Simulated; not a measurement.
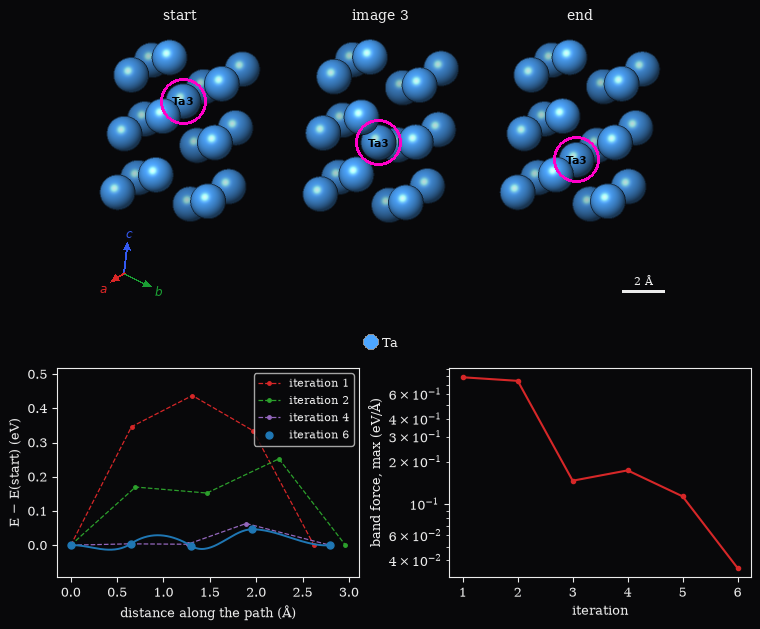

A nudged-elastic-band calculation for a defect cell of composition Ta with a Ta vacancy (7 atoms in the cell). Images are numbered from 0 (start) to 4 (end). The plot follows the band through its iterations. A spheres-only model of the atoms within 4.4 Å of the middle of the path, seen slightly off an axis. The moving atom is ringed, with any periodic copies.

These are results of DFT, PAW plane waves, PBE, not measurements. Set-up: plane-wave cutoff 420 eV; k-point mesh 3 × 3 × 3; Fermi-Dirac smearing 0.05 eV; 3 movable images; climbing image; force threshold 0.1 eV/Å; iteration limit 40.

> How did the profile develop, and is the result final?

The run is converged, with reservations. The band converged in 6 iterations. The largest component of the band force went from 0.79 to 0.035 eV/Å. The climbing image converged on the top of the path. Its curvatures weren't checked. The force threshold of 0.1 eV/Å is loose, so the barrier is approximate. The first iteration put the highest image at 0.437 eV. Relative to the start the highest point is image 3 at +0.046 eV and the end lies at 0.000 eV, but the profile dips to −0.002 eV at image 2 on the way, so there is an intermediate minimum on the way.

Limits of the set-up: the periodic images lie only 5.7 Å apart, so the values are limited by the cell's size.

The run took 73 s on 4 threads of Arm Neoverse V2, with other jobs on the host, peak memory 0.74 GiB.
